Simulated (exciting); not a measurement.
# A series of single points on ZrH2

System: ZrH2 (Fm-3m, 3 atoms in the cell).
Method: Kohn-Sham DFT of a periodic cell, PBEsol, all-electron LAPW+lo, shipped species files, no spin polarisation (exciting sodium).

The 7 runs differ only in the geometry, by an even scaling of the cell at fixed fractional positions. The structure derives from a Materials Project entry.

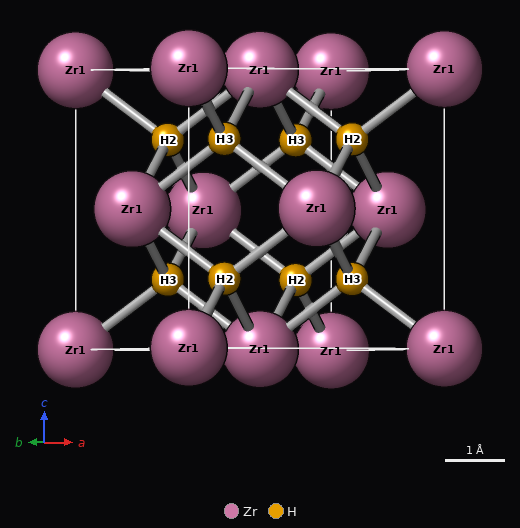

Figure 1. The structure of run 4 (ball-and-stick view of the cell 4 times as large as that of the calculation, set on its symmetry axes, seen at an oblique angle; atoms are numbered from 1 in the order of the input). An atom can appear more than once, as a periodic image.

### Input of run 4
```
<input>
  <title>ZrH2</title>
  <structure speciespath="./" tshift="false">
    <crystal scale="1">
      <basevect>0.000000000000 4.552775422602 4.552775422602</basevect>
      <basevect>4.552775422602 0.000000000000 4.552775422602</basevect>
      <basevect>4.552775422602 4.552775422602 0.000000000000</basevect>
    </crystal>
    <species speciesfile="Zr.xml" rmt="2.3">
      <atom coord="0.000000000000 0.000000000000 0.000000000000"/>
    </species>
    <species speciesfile="H.xml" rmt="1.1">
      <atom coord="0.250000000000 0.250000000000 0.250000000000"/>
      <atom coord="0.750000000000 0.750000000000 0.750000000000"/>
    </species>
  </structure>
  <groundstate do="fromscratch" ngridk="10 10 10" rgkmax="5" gmaxvr="14" lmaxapw="10" lmaxmat="10" lmaxvr="8" xctype="GGA_PBE_SOL" stype="Fermi Dirac" swidth="0.00183747" nempty="16" ValenceRelativity="zora" epsengy="1e-05" epspot="1e-05" maxscl="60" tforce="true" outputlevel="normal"/>
  <properties>
    <chargedensityplot>
      <plot3d>
        <box grid="18 18 18">
          <origin coord="0 0 0"/>
          <point coord="1 0 0"/>
          <point coord="0 1 0"/>
          <point coord="0 0 1"/>
        </box>
      </plot3d>
    </chargedensityplot>
    <elfplot>
      <plot3d>
        <box grid="18 18 18">
          <origin coord="0 0 0"/>
          <point coord="1 0 0"/>
          <point coord="0 1 0"/>
          <point coord="0 0 1"/>
        </box>
      </plot3d>
    </elfplot>
    <exccplot>
      <plot3d>
        <box grid="18 18 18">
          <origin coord="0 0 0"/>
          <point coord="1 0 0"/>
          <point coord="0 1 0"/>
          <point coord="0 0 1"/>
        </box>
      </plot3d>
    </exccplot>
  </properties>
</input>
```

Command:
```bash
OMP_NUM_THREADS=1 exciting_smp
```

Lattice vectors (Å) and fractional positions of run 4:
```
   0.000000    2.409225    2.409225
   2.409225    0.000000    2.409225
   2.409225    2.409225    0.000000
Zr  0.000000  0.000000  0.000000
H   0.250000  0.250000  0.250000
H   0.750000  0.750000  0.750000
```

Run 3 has the same physical settings and fractional positions; its lattice vectors (Å) are:
```
   0.000000    2.393055    2.393055
   2.393055    0.000000    2.393055
   2.393055    2.393055    0.000000
```

### Results, with one run withheld

| run | volume per atom (Å³) | free energy per atom, from the lowest run given (meV) |
| --- | --- | --- |
| 1 | 8.763 | 3.15 |
| 2 | 8.950 | 0.00 |
| 3 | 9.136 | ? |
| 4 | 9.323 | 4.01 |
| 5 | 9.509 | 10.52 |
| 6 | 9.696 | 19.66 |
| 7 | 9.882 | 31.13 |

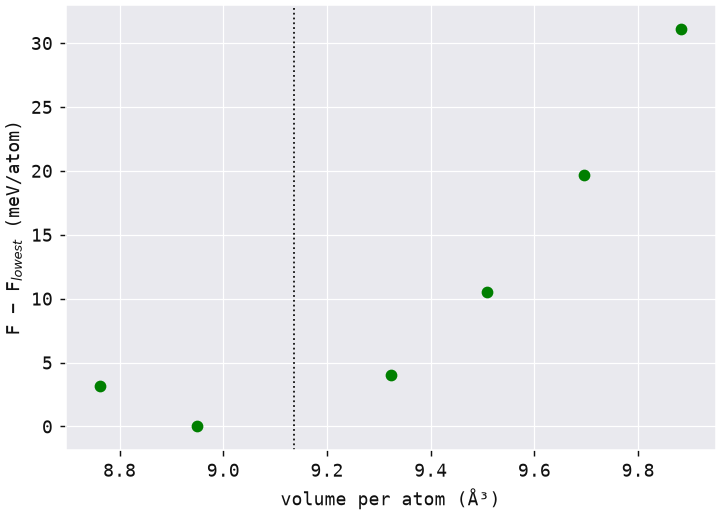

Figure 2. Free energy per atom of the runs given; the dotted line marks run 3.

What should run 3 give?

A cubic polynomial in V^(−2/3) (the Birch–Murnaghan form), fitted to the 6 runs given, misses them by at most 0.01 meV per atom. With x = V^(−2/3) − 0.22548 Å⁻², it reads F = 4.4913 − 1789.8 x + 1.6914e+05 x² − 29655 x³ (meV per atom). At run 3 it gives 0.40 meV per atom, and the run itself gives 0.41. The fit has its minimum at 9.020 Å³ per atom, where V d²F/dV² gives 142 GPa: the bulk modulus at this level, since symmetry fixes the shape and the positions.

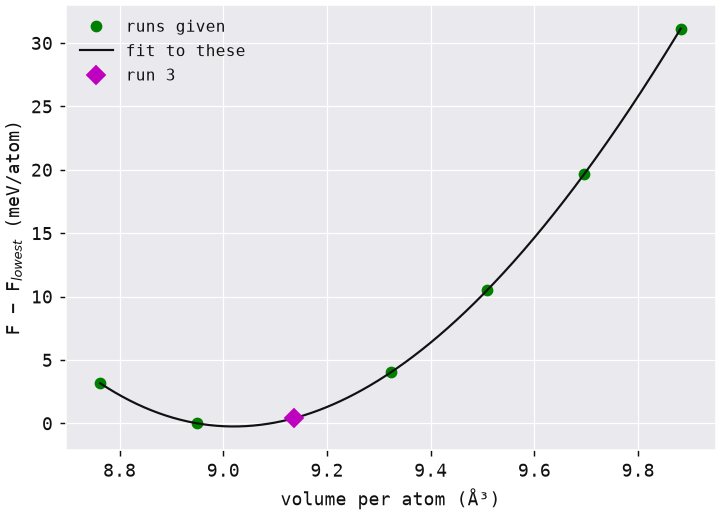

Figure 3. The fit and the withheld run.

### Some lines of the output (run 3)
```
[...]
 Total energy                               :     -3598.40890313
 Fermi energy                               :         0.35732789
 DOS at Fermi energy (states/Ha/cell)       :        47.36637474
 Absolute change in total energy   (target) :  0.114460E-04  ( 0.100000E-04)
 Total energy                               :     -3598.40889353
 Fermi energy                               :         0.35732793
 DOS at Fermi energy (states/Ha/cell)       :        47.36635395
 Absolute change in total energy   (target) :  0.959654E-05  ( 0.100000E-04)
 Total energy                               :     -3598.40889500
 Fermi energy                               :         0.35732792
 DOS at Fermi energy (states/Ha/cell)       :        47.36635772
 Absolute change in total energy   (target) :  0.146792E-05  ( 0.100000E-04)
 Total energy                               :     -3598.40889513
 DOS at Fermi energy (states/Ha/cell)       :        47.36635769
```

Wall time of the runs with 3 atoms in the input: PBEsol equation of state (6 runs), 1.9 to 2.7 min each; PBEsol single point, 2.4 min. They ran on one thread of Arm Neoverse V1. The times give a sense of scale, and aren't a controlled comparison. The hosts were shared with other jobs.
